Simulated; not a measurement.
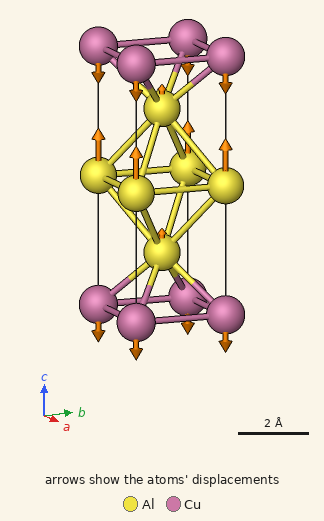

One vibrational mode of a crystal of Al3Cu at the zone centre. The orange arrows are the displacements of the atoms (eigenvector over the root of the mass), of arbitrary overall length and sign. The picture is a ball-and-stick view of the cell of the calculation, seen slightly off an axis.

All numbers below come from DFT PBEsol, scalar-relativistic, plane waves, PAW. Set-up: plane-wave cutoff 420 eV; k-point mesh 16 × 16 × 6; occupations fermi dirac; smearing width 0.15 eV; no spin polarisation.

The frequencies depend somewhat on the k-mesh and the smearing.

> Describe the mode and give its frequency.

This is the A₂u mode at 5.90 THz, optical level 3 of 6, counted from below, infrared-active by symmetry. The Al (1b) and Al (2h) sublattices move against the Cu sublattice, along c; the kinetic energy is shared as Al 52 %, Cu 48 %. The crystal is a metal, so free carriers screen the infrared response.

Time and hardware: a run of the PBEsol phonon calculation behind this took 2.4 min of wall time on one thread of Intel Xeon Platinum 8488C (Sapphire Rapids), with a peak memory of 1.4 GiB. The host was shared, and the program was a development build.
